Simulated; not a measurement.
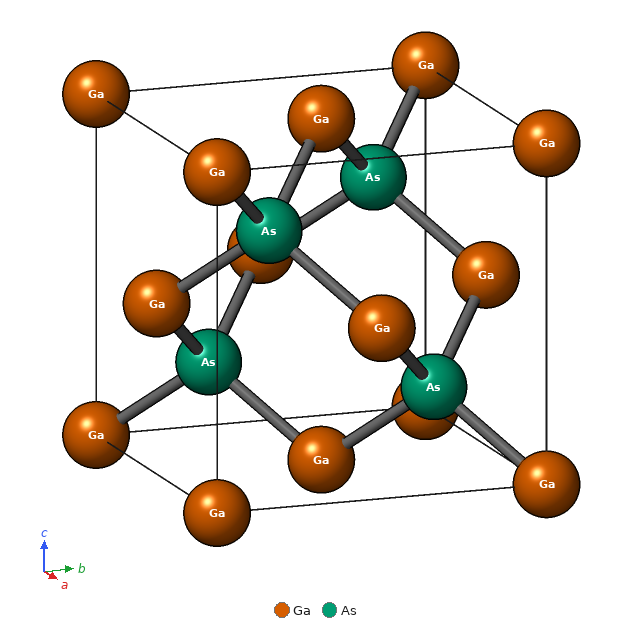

A ball-and-stick rendering, viewed slightly off an axis. The parallelepiped is the conventional unit cell.

The lattice constants are a = 5.551 Å, b = 5.551 Å, c = 5.551 Å, α = 90.00°, β = 90.00°, γ = 90.00°.

Q: Count the atoms and give the formula.

A: GaAs. The cell holds 4 Ga, 4 As, counting shared atoms by their share.

Q: Which of the Bravais lattices applies?

A: Face-centred cubic.

Q: Which structure type is it?

A: Zinc blende (sphalerite type).

Q: What is As bonded to?

A: Each As has four Ga in a tetrahedral arrangement at about 2.4 Å.

Q: What is the topology of the bonding, in broad terms?

A: The bonds build a three-dimensional framework.

Provenance: a structure as deposited in the Crystallography Open Database. The cell was then strained or its atoms displaced on purpose. An electronic-structure calculation with the program was run on it.

Timing: the PBE phonon run behind this took 3.8 min on one thread of Intel Xeon at 2.7 GHz, with a peak memory of 1.5 GiB. The host was shared, so the time is rough. The program was a development build.
